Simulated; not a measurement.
**GaAs: 8 runs along one coordinate**

System: GaAs (2 atoms in the cell).
Method: DFT PBEsol, scalar-relativistic, plane waves, PAW, no spin polarisation.

The 8 runs differ only in the geometry, by a strain of the cell at fixed fractional positions. Against run 4, the strain is εxx = −0.99 η and εyy = η. The structure derives from an entry of the Crystallography Open Database.

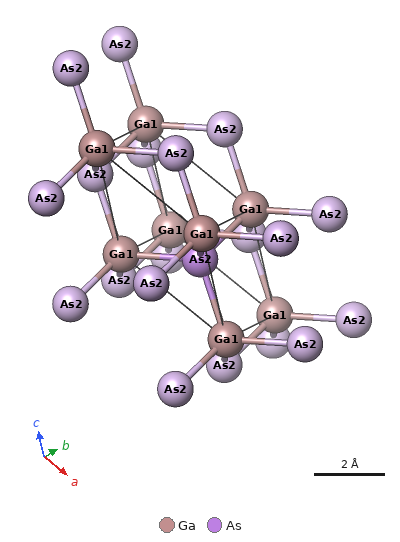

Figure 1. The structure of run 4 (ball-and-stick view of the reduced cell, seen slightly off an axis; neighbours outside the cell are drawn fainter; atoms are numbered from 1 in the order of the input).

### Input of run 4
```yaml
crystal:
  lattice:
    - [0.0, 2.805648625, 2.82685]
    - [2.848051375, 0.0, 2.82685]
    - [2.848051375, 2.805648625, 0.0]
  atoms:
    - { symbol: Ga, position: [0.0, 0.0, 0.0] }
    - { symbol: As, position: [0.75, 0.75, 0.75] }
basis:
  ecutwfc: 420
kpoints:
  mp_grid: { grid: [10, 10, 10] }
hamiltonian:
  xc: pbesol
scf:
  occupations: { method: gaussian, width: 0.05 }
output:
  forces: true
  stress: true
  eigenvalues: true
```

Run 3 differs from it as follows:
```diff
-    - [0.0, 2.805648625, 2.82685]
-    - [2.848051375, 0.0, 2.82685]
-    - [2.848051375, 2.805648625, 0.0]
+    - [0.0, 2.791514375, 2.82685]
+    - [2.862185625, 0.0, 2.82685]
+    - [2.862185625, 2.791514375, 0.0]
```

### Results, with one run withheld

| run | strain parameter η (%) | free energy per atom, from the lowest run given (meV) | pressure (GPa) | gap on the mesh (eV) |
| --- | --- | --- | --- | --- |
| 1 | −1.0076 | 2.57 | 0.21 | 0.34 |
| 2 | −0.7557 | 1.87 | 0.20 | 0.35 |
| 3 | −0.5038 | ? | ? | ? |
| 4 | 0.0000 | 0.43 | 0.20 | 0.40 |
| 5 | 0.2519 | 0.16 | 0.20 | 0.41 |
| 6 | 0.5038 | 0.00 | 0.20 | 0.43 |
| 7 | 1.7632 | 0.80 | 0.20 | 0.38 |
| 8 | 2.7708 | 3.37 | 0.21 | 0.32 |

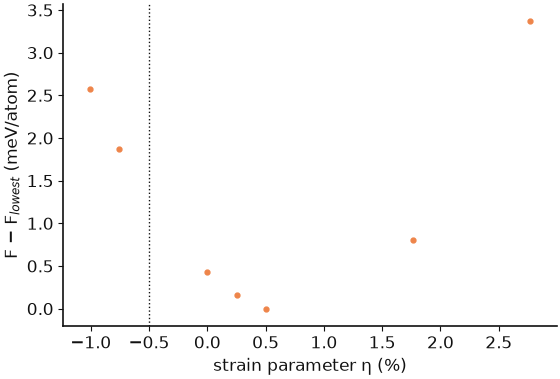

Figure 2. Free energy per atom of the runs given; the dotted line marks run 3.

Fit the runs given and predict run 3.

A cubic polynomial in the coordinate, fitted to the 7 runs given, misses them by under 0.01 meV per atom. With x = η − 0.5038, it reads F = −0.00032301 − 0.42639 x + 0.84289 x² + 0.00042433 x³ (meV per atom). At run 3 it gives 1.28 meV per atom, and the run itself gives 1.28. The fit has its minimum at η = 0.7567 %. The gap on the mesh lies between 0.32 eV (run 8) and 0.43 eV (run 6); run 3 has 0.37 eV. These are gaps of this functional on this mesh, which can miss the band edges; they aren't the measured gap.

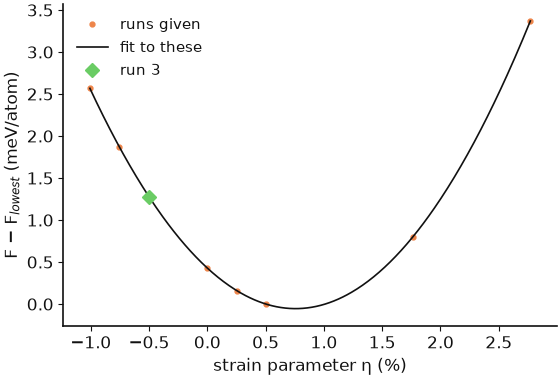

Figure 3. The fit and the withheld run.

### Output, shortened to warnings, some set-up lines, iterations and results (run 3)
```
Basis set: ecut = 420 eV, 909 PW (Γ), exchange–correlation on 54×54×54 points (8 copies of the dense FFT grid, shifted against one another)
Symmetry: 4 space group operations
k-points: 171 of 1000 (time reversal used)
Initial density: superposition of atomic densities (neutral atoms: chi_scale 0, normalization atom), corrected by the library's trained network
[...]
SCF iter   1: F=—  HF=-8556.859350 eV  |F-HF|=—  |Δ(HF+E_count)|=         —  Δρ=3.33e-3  dr2=8.04e-3  ethr=1.77e-3  ⟨swp⟩=5.9  Hψ=14878  notcnv=0
SCF iter   2: F=—  HF=-8556.856139 eV  |F-HF|=—  |Δ(HF+E_count)|=   3.21e-3  Δρ=1.20e-3  dr2=6.08e-4  ethr=2.87e-5  ⟨swp⟩=2.2  Hψ=6172  notcnv=0
SCF iter   3: F=—  HF=-8556.856157 eV  |F-HF|=—  |Δ(HF+E_count)|=   1.84e-5  Δρ=4.48e-4  dr2=9.29e-5  ethr=2.17e-6  ⟨swp⟩=2.0  Hψ=4617  notcnv=0
SCF iter   4: F=—  HF=-8556.856160 eV  |F-HF|=—  |Δ(HF+E_count)|=   3.13e-6  Δρ=2.14e-4  dr2=1.25e-5  ethr=3.32e-7  ⟨swp⟩=2.0  Hψ=4617  notcnv=0
SCF iter   5: F=—  HF=-8556.856165 eV  |F-HF|=—  |Δ(HF+E_count)|=   5.14e-6  Δρ=3.91e-5  dr2=3.89e-7  ethr=4.47e-8  ⟨swp⟩=2.0  Hψ=4617  notcnv=0
SCF iter   6: F=-8556.856166 eV  HF=-8556.856166 eV  |F-HF|=3.52e-9  |Δ(HF+E_count)|=   3.69e-7  Δρ=3.90e-6  dr2=4.96e-9  ethr=3.57e-10  ⟨swp⟩=5.0  Hψ=13644  notcnv=0
SCF 1 converged in 6 iterations: F = -8556.856166 eV  dr2 = 4.96e-9
SCF converged after 6 iterations
Free energy (F): -8556.856166 eV
Harris-Foulkes:  -8556.856166 eV  (|F-HF|=3.52e-9)
Internal energy: -8556.856166 eV  (E = F + TS)
E sigma→0 (E₀):  -8556.856166 eV
Fermi energy:    8.306723 eV
--- Per-component energies (eV) ---
  E_band       = -316.179708
  E_kinetic    = 219.423532
  E_local      = -3918.213573  (includes V_loc(G=0)·N_el)
  E_nonlocal   = -242.305664
  E_hartree    = 1971.447823
  E_xc         = -147.266035
  E_vxc        = -137.461251  (∫ρ·V_xc dr)
  E_paw        = -3742.711707  (= ΣΔE_a)
  E_vpaw       = -180.522818  (= ΣTr[D̂ρ^β])
  E_aug_tail   = -0.000114  (compensation charges beyond the density's cutoff)
  E_ewald      = -2699.059834
  E_core_change = 1.829407  (= ΣΔE_core)
  E_smearing   = -0.000000  (= −TS)
  E_closure    = -0.000000  (closes the sum)
  Σ components = -8556.856166   (vs F -8556.856166, Δ=0.00e0)
--- Forces (eV/Å), atoms counted from 1 ---
  atom   1  Ga     0.00000000     0.00000000     0.00000000
  atom   2  As     0.00000000     0.00000000     0.00000000
  max |Σ_I F_I| component: 0.00e0 eV/Å
--- Stress (GPa, compression-positive) ---
       -0.570956       0.000000       0.000000
        0.000000       0.941112       0.000000
        0.000000       0.000000       0.235236
  P = ⅓ Tr σ = 0.2018 GPa (2.018 kbar)
```

Timing: 8 timed runs behind this (PBEsol single point; inputs of 2 atoms) took 3.9 to 4.6 s of wall time each (median 4.3 s), on one thread (processor not recorded). The program was a development build.
